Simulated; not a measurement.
**Energy of Ga2AsP along a shift of atoms along one path**

System: Ga2AsP (R3m, 4 atoms in the cell).
Method: DFT PBE, scalar-relativistic, plane waves, PAW, PAW set soft_1, no spin polarisation.

The 5 runs differ only in the geometry, by a shift of atoms along one path in a fixed cell. The shift s is measured from run 3: As4 moves along the Cartesian direction (0.00, 0.00, 1.00), and Ga1, Ga2 and P3 with it in fixed proportion. The structure derives from a Materials Project entry.

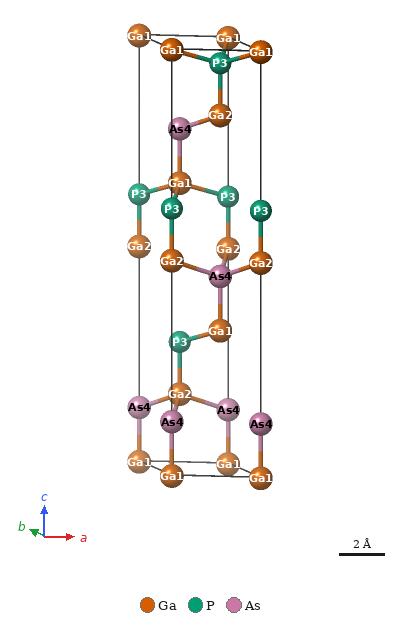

Figure 1. The structure of run 3 (ball-and-stick view of the cell 3 times as large as that of the calculation, set on its symmetry axes, seen slightly off an axis; atoms are numbered from 1 in the order of the input).

### Input of run 3
```yaml
crystal:
  lattice:
    - [2.0281317653, 1.1709424206, 6.4980099556]
    - [-2.0281317653, 1.1709424206, 6.4980099556]
    - [0.0, -2.3418848413, 6.4980099556]
  atoms:
    - { symbol: Ga, position: [0.9974610795, 0.9974610795, 0.9974610795] }
    - { symbol: Ga, position: [0.5026301343, 0.5026301343, 0.5026301343] }
    - { symbol: P, position: [0.6250521226, 0.6250521226, 0.6250521226] }
    - { symbol: As, position: [0.1248566536, 0.1248566536, 0.1248566536] }
basis:
  ecutwfc: 420
kpoints:
  mp_grid: { grid: [9, 9, 9] }
hamiltonian:
  xc: pbe
  pseudopotentials: { kind: paw, paw: { folder: soft_1 } }
scf:
  occupations: { method: gaussian, width: 0.05 }
output:
  forces: true
  stress: true
  eigenvalues: true
```

Command:
```bash
dft run input.yaml --threads 1 --pin off --max-ram 2048MiB --backend cpu --events-out ev --progress --plain --runs-dir out
```

Run 2 differs from it as follows:
```diff
-    - { symbol: Ga, position: [0.9974610795, 0.9974610795, 0.9974610795] }
-    - { symbol: Ga, position: [0.5026301343, 0.5026301343, 0.5026301343] }
-    - { symbol: P, position: [0.6250521226, 0.6250521226, 0.6250521226] }
-    - { symbol: As, position: [0.1248566536, 0.1248566536, 0.1248566536] }
+    - { symbol: Ga, position: [0.9993350853, 0.9993350853, 0.9993350853] }
+    - { symbol: Ga, position: [0.5033302319, 0.5033302319, 0.5033302319] }
+    - { symbol: P, position: [0.6261443205, 0.6261443205, 0.6261443205] }
+    - { symbol: As, position: [0.1220096281, 0.1220096281, 0.1220096281] }
```

### Results, with one run withheld

```tsv
run	shift s of As4 (Å)	free energy per atom, from the lowest run given (meV)	pressure (GPa)	gap on the mesh (eV)	force along the path (eV/Å)
1	−0.1110	49.91	−1.75	0.32	3.660
2	−0.0555	?	?	?	?
3	0.0000	0.00	−2.43	0.45	0.229
4	0.0555	5.23	−2.33	0.37	−0.935
5	0.1110	24.73	−2.02	0.26	−1.836
```

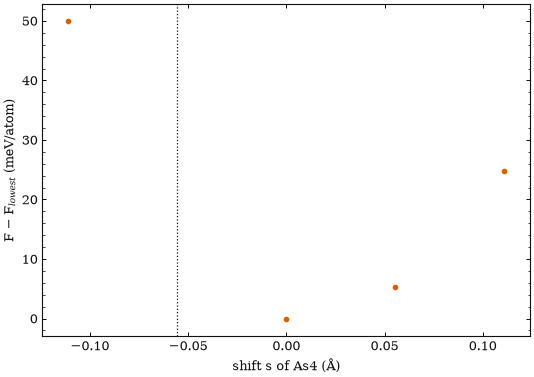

Figure 2. Free energy per atom of the runs given; the dotted line marks run 2.

Fit the runs given and predict run 2.

A quadratic polynomial in the coordinate, fitted to the 4 runs given, misses them by at most 1.28 meV per atom. With x = s − 0.0139, it reads F = −0.0060747 − 28.143 x + 2964.2 x² (meV per atom). At run 2 it gives 16.22 meV per atom, and the run itself gives 13.13. The slope of the fit gives a force −dF/ds of 1.758 eV/Å along the path (summed over the atoms that move), and the printed forces give 1.726 eV/Å. The fit has its minimum at s = 0.0186 Å. The gap on the mesh lies between 0.26 eV (run 5) and 0.45 eV (run 3); run 2 has 0.38 eV. These are gaps of this functional on this mesh, which can miss the band edges; they aren't the measured gap.

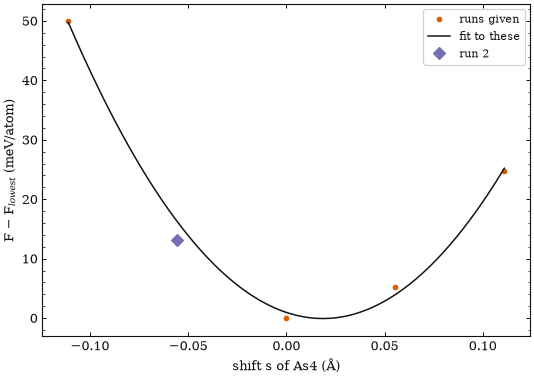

Figure 3. The fit and the withheld run.

### Output, shortened to warnings, some set-up lines, iterations and results (run 2)
```
Basis set: ecut = 420 eV, 1821 PW (Γ), FFT grids on a1−a3, a2−a3, a3, exchange–correlation on 60×60×96 points (8 copies of the dense FFT grid, shifted against one another)
Symmetry: 6 space group operations
k-points: 85 of 729 (time reversal used)
Initial density: superposition of atomic densities (chi_scale 0.1, normalization cell, long waves kept (reshape's long-wave potential 0.04 eV rms))
[...]
SCF iter   1: F=—  HF=-13179.529565 eV  |F-HF|=—  |Δ(HF+E_count)|=         —  Δρ=4.31e-2  dr2=1.19e0  ethr=3.10e-3  ⟨swp⟩=6.8  Hψ=11109  notcnv=0
SCF iter   2: F=—  HF=-13179.351431 eV  |F-HF|=—  |Δ(HF+E_count)|=   1.78e-1  Δρ=2.34e-2  dr2=3.43e-1  ethr=2.58e-3  ⟨swp⟩=2.1  Hψ=3411  notcnv=0  defer=84
SCF iter   3: F=—  HF=-13179.300028 eV  |F-HF|=—  |Δ(HF+E_count)|=   5.14e-2  Δρ=3.63e-3  dr2=1.90e-2  ethr=7.46e-4  ⟨swp⟩=2.0  Hψ=2640  notcnv=0  defer=84
SCF iter   4: F=—  HF=-13179.301101 eV  |F-HF|=—  |Δ(HF+E_count)|=   1.07e-3  Δρ=1.77e-3  dr2=3.13e-3  ethr=4.14e-5  ⟨swp⟩=2.0  Hψ=4592  notcnv=0  defer=84
SCF iter   5: F=—  HF=-13179.301465 eV  |F-HF|=—  |Δ(HF+E_count)|=   3.64e-4  Δρ=8.06e-4  dr2=6.79e-4  ethr=6.80e-6  ⟨swp⟩=2.0  Hψ=4374  notcnv=0  defer=84
SCF iter   6: F=—  HF=-13179.302211 eV  |F-HF|=—  |Δ(HF+E_count)|=   7.46e-4  Δρ=3.02e-4  dr2=8.01e-5  ethr=1.48e-6  ⟨swp⟩=2.0  Hψ=3826  notcnv=0  defer=84
SCF iter   7: F=—  HF=-13179.302266 eV  |F-HF|=—  |Δ(HF+E_count)|=   5.45e-5  Δρ=8.52e-5  dr2=6.54e-6  ethr=1.74e-7  ⟨swp⟩=2.0  Hψ=4335  notcnv=0  defer=84
SCF iter   8: F=—  HF=-13179.302295 eV  |F-HF|=—  |Δ(HF+E_count)|=   2.91e-5  Δρ=3.05e-5  dr2=6.05e-7  ethr=1.42e-8  ⟨swp⟩=2.0  Hψ=3826  notcnv=0  defer=84
SCF iter   9: F=—  HF=-13179.302296 eV  |F-HF|=—  |Δ(HF+E_count)|=   1.41e-6  Δρ=1.09e-5  dr2=8.72e-8  ethr=2.17e-10  ⟨swp⟩=11.8  Hψ=13313  notcnv=0
SCF iter  10: F=-13179.302296 eV  HF=-13179.302296 eV  |F-HF|=4.57e-9  |Δ(HF+E_count)|=   3.89e-8  Δρ=3.51e-6  dr2=1.03e-8  ethr=1.90e-10  ⟨swp⟩=5.9  Hψ=10481  notcnv=0
SCF 1 converged in 10 iterations: F = -13179.302296 eV  dr2 = 1.03e-8
SCF converged after 10 iterations
Free energy (F): -13179.302296 eV
Harris-Foulkes:  -13179.302296 eV  (|F-HF|=4.57e-9)
Internal energy: -13179.302296 eV  (E = F + TS)
E sigma→0 (E₀):  -13179.302296 eV
Fermi energy:    6.888922 eV
--- Per-component energies (eV) ---
  E_band       = -417.017988
  E_kinetic    = 386.260783
  E_local      = -5761.546197  (includes V_loc(G=0)·N_el)
  E_nonlocal   = -547.141814
  E_hartree    = 3341.881146
  E_xc         = -268.155925
  E_vxc        = -244.323459  (∫ρ·V_xc dr)
  E_paw        = -6554.624189  (= ΣΔE_a)
  E_vpaw       = -934.024007  (= ΣTr[D̂ρ^β])
  E_aug_tail   = -0.000412  (compensation charges beyond the density's cutoff)
  E_ewald      = -3775.975688
  E_smearing   = -0.000000  (= −TS)
  E_closure    = -0.000000  (closes the sum)
  Σ components = -13179.302296   (vs F -13179.302296, Δ=0.00e0)
--- Forces (eV/Å), atoms counted from 1 ---
  atom   1  Ga     0.00000000     0.00000000    -0.75707723
  atom   2  Ga     0.00000000     0.00000000    -0.34583343
  atom   3  P      0.00000000     0.00000000    -0.02879951
  atom   4  As     0.00000000    -0.00000000     1.13169553
  max |Σ_I F_I| component: 1.46e-5 eV/Å
--- Stress (GPa, compression-positive) ---
       -3.745837       0.000000       0.000000
        0.000000      -3.745837      -0.000000
        0.000000      -0.000000       0.709683
  P = ⅓ Tr σ = -2.2607 GPa (-22.607 kbar)
```

Time and hardware: 5 timed runs behind this (PBE single point; inputs of 4 atoms) took 13 to 15 s of wall time each (median 14 s), on one thread of Intel Xeon Platinum 8488C (Sapphire Rapids). The hosts were shared, and the program was a development build.
